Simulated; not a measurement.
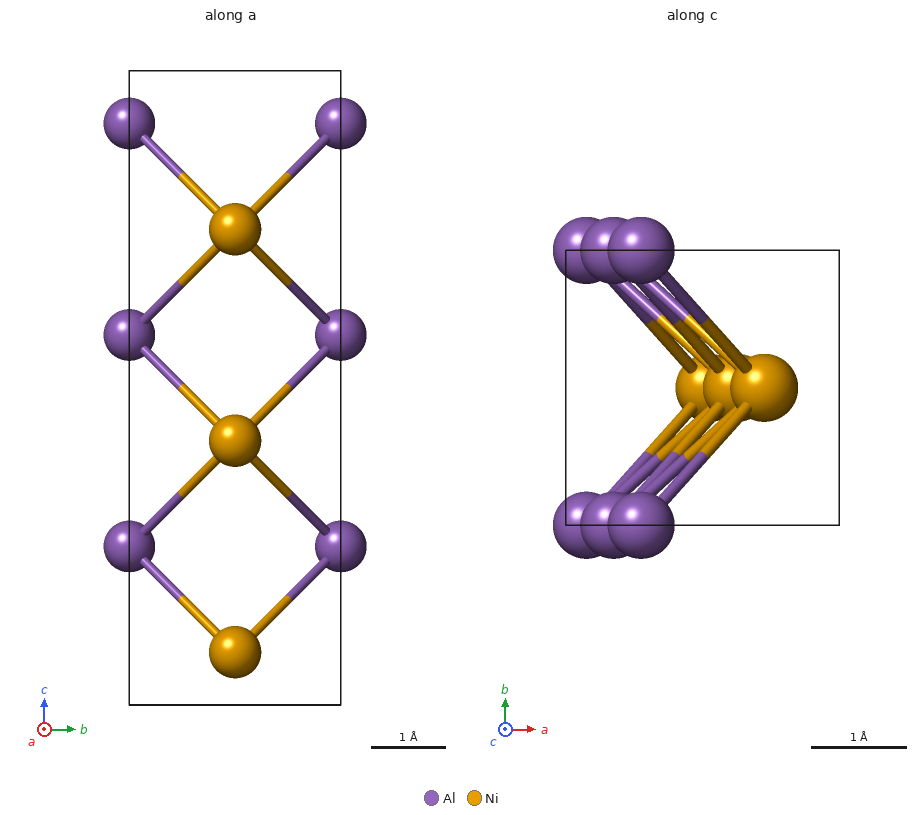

The image is a ball-and-stick drawing of a crystal, viewed along the a axis and along the c axis. Lines trace the edges of the conventional unit cell.

AlNi, space group Pm (No. 6), a = 2.89 Å, b = 2.89 Å, c = 8.72 Å, α = 90.00°, β = 95.71°, γ = 90.00°.

Calculation details: DFT PBE, scalar-relativistic, plane waves, PAW; 420 eV cutoff, k-points about 0.11 Å⁻¹ apart, Gaussian smearing of 0.15 eV, no spin polarisation (a spin-restricted run, not always the ground state).

Does it come out as a metal, or with a gap?

No gap: in this calculation bands cross the Fermi level.

Would the cell expand or shrink if it could?

The computed pressure is 6.4 GPa (compressed: it would expand). The stress isn't hydrostatic: its largest component is 9.4 GPa in size.

Its origin is a structure as deposited in the Crystallography Open Database. The cell was then strained or its atoms displaced on purpose. It was the input of a calculation with the program.

At this level of theory the run's own cell isn't at rest (compressed, at 6 GPa and forces up to 3.4 eV/Å), so its distances can differ from those at equilibrium, the more so the softer the solid.

A run of the PBE single point behind this (6 atoms in its input) took 44 s (wall time) on 2 threads of Intel Xeon 6975P-C (Granite Rapids), with a peak memory of 1.6 GiB. The command was `dft run input.yaml --threads 2 --pin off --max-ram 5120MiB --backend cpu --events-out ev --progress --plain --runs-dir out`. The host was shared with other jobs. The program was a development build.
